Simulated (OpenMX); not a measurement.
```
In
1.0
     3.25094    0.00000    0.00000
     0.00000    3.25094    0.00000
     0.00000    0.00000    4.94740
In
2
Direct
  0.00000 0.00000 0.00000
  0.50000 0.50000 0.50000
```

Space group I4/mmm; computed pressure about 2 GPa in this cell.

All numbers below come from Kohn-Sham DFT of a periodic cell, PBE, OpenMX 2013 PBE set in OpenMX 3.8.5.

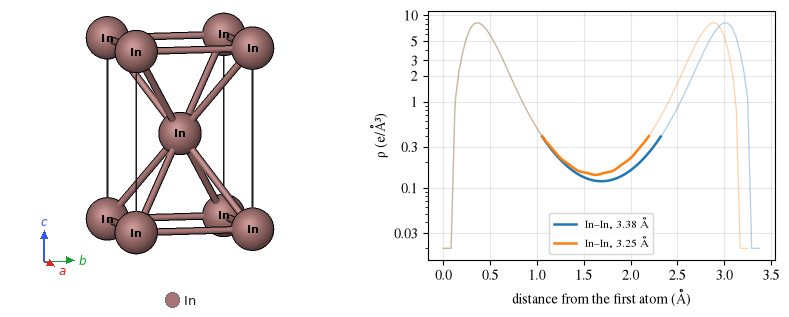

In. Valence electron density along straight lines between neighbouring atoms. Thin, pale parts lie inside the atomic spheres. The structure is drawn too.

In a pseudopotential calculation such maps are meaningful between the atoms, not at the nuclei.

Compare the contacts.

Answer. In–In (3.38 Å): ρ at the midpoint is about 0.12 e/Å³.
In–In (3.25 Å): the density is about 0.14 e/Å³ at the midpoint.

The PBE band structure behind this took 62 s on one thread of AMD EPYC 7R43 (Zen 3). Command: `openmx In.dat -nt 1 > In.std`. The host was shared with other jobs, which can slow a run.
